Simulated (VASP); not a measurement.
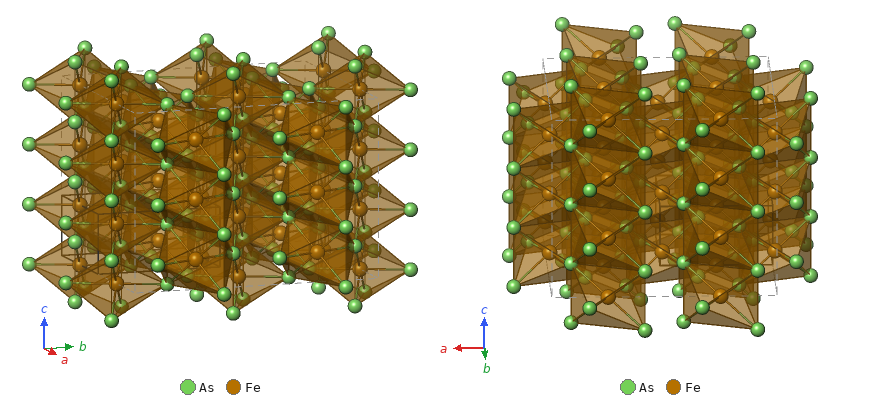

Polyhedra are drawn about Fe (bonds: As–Fe below 2.6 Å); other atoms are plain spheres. Two views of the same piece.

The compound is FeAs2 (space group Pnnm, No. 58), taken as coordinates from a relaxation with VASP Kohn-Sham DFT of a periodic cell, MS2, VASP PAW PBE potentials, recommended (VASP 6.6.1).

### What figure surrounds each Fe atom, and what does it share with the other drawn polyhedra?

Fe: FeAs6 octahedron, sharing corners with eight neighbours and edges with two neighbours.

### How do these polyhedra hang together as a whole?

They form a three-dimensional framework of corner- and edge-sharing octahedra.

### How far apart are the centres of linked polyhedra?

Centre to centre across a shared corner: 4.22 Å; across a shared edge: 2.83 Å.

Timing: the MS2 cell relaxation behind this (6 atoms in its input) took 36 min of wall time on one MPI rank of Intel Xeon 6975P-C (Granite Rapids). Launch command: `mpirun -np 1 vasp_std > vasp.out`. The host was shared with other jobs, which can slow a run.
